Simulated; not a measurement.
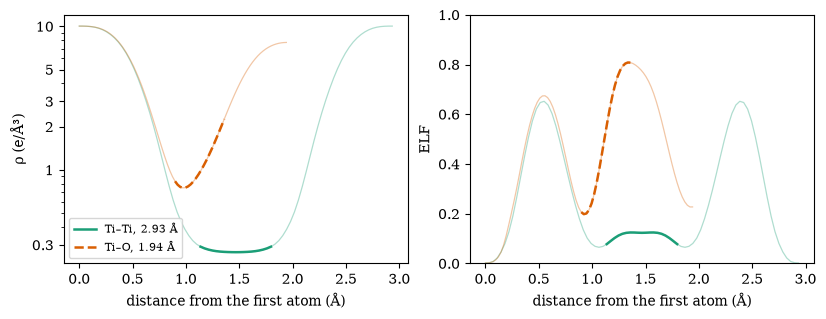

Figure. TiO2. Valence electron density and ELF along straight lines between neighbouring atoms. Thin, pale parts lie inside the atomic spheres.

Space group R-3m; a cell that goes back to a database of computed crystals (as listed there, or changed since), not necessarily the ambient phase; not relaxed (largest force 0.9 eV/Å); computed pressure about 8 GPa in this cell.

Theory: Kohn-Sham DFT of a periodic cell, PBE, built-in PAW.

The density is the valence pseudo-density of a PAW calculation; it isn't the true density close to the nuclei.

What can be read from the curves?

Answer. Ti–Ti (2.93 Å): ρ is about 0.27 e/Å³ halfway; the ELF is about 0.10 at the midpoint (no localised pair shows between them).
Ti–O (1.94 Å): the density is about 0.75 e/Å³ at the midpoint; the ELF peaks at about 0.80 in the valence shell of O, 0.6 Å from its nucleus, and is about 0.20 at the midpoint; no localised pair shows between them.

Cost: the PBE single point behind this (3 atoms in its input) took 3.7 s of wall time on 2 threads of Arm Neoverse V1, with a peak memory of 0.37 GiB. The host was shared, so the time is rough. The program was a development build.
